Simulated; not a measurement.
# HfO2 (P4_2/mnm): equation of state

Aim: energy against volume of HfO2 in PBE, for its equilibrium volume and stiffness.

All numbers are computed with an electronic-structure code; they aren't measurements. Logs are shortened: lines on timing, memory, paths and dates and some standing lists are left out, and cuts for length are marked.

### 1 The structure

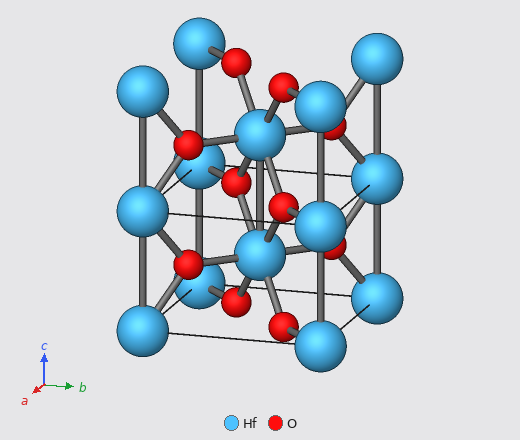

The structure, seen slightly off an axis (hafnium blue, oxygen red).

Measurements of this composition are mostly on another form, of space group No. 14.

### 2 Equation of state, PBE

Potentials or basis: all-electron LAPW, scalar-relativistic.

This step only gathers the single runs of the series.

Results:

```yaml
Equilibrium_volume: 12.85 Å³/atom
Bulk_modulus_at_fixed_shape_and_positions: 215 GPa
Pressure_derivative_of_the_bulk_modulus: 4.2
```

Energy against volume, from the lowest point:
```tsv
volume (Å³/atom)	energy (meV/atom)
11.636	90.56
11.883	55.25
12.131	29.41
12.378	12.12
12.626	2.56
12.873	0.00
13.121	3.76
```

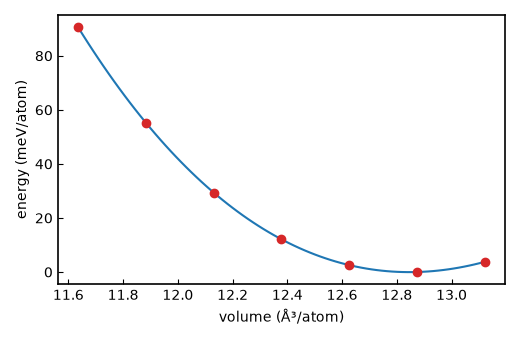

Energy against volume with the fitted curve.

Caveat: the cell was scaled at fixed shape and fractional positions, which overstates the stiffness of a crystal with free parameters, most of all of layers and chains. The run has no spin-orbit coupling, so splittings on Hf are missing.

Cost: the PBE equation of state behind this (6 atoms in its input) needed 5.5 min on 4 threads of Arm Neoverse V1. The host was shared, and the program was a development build.
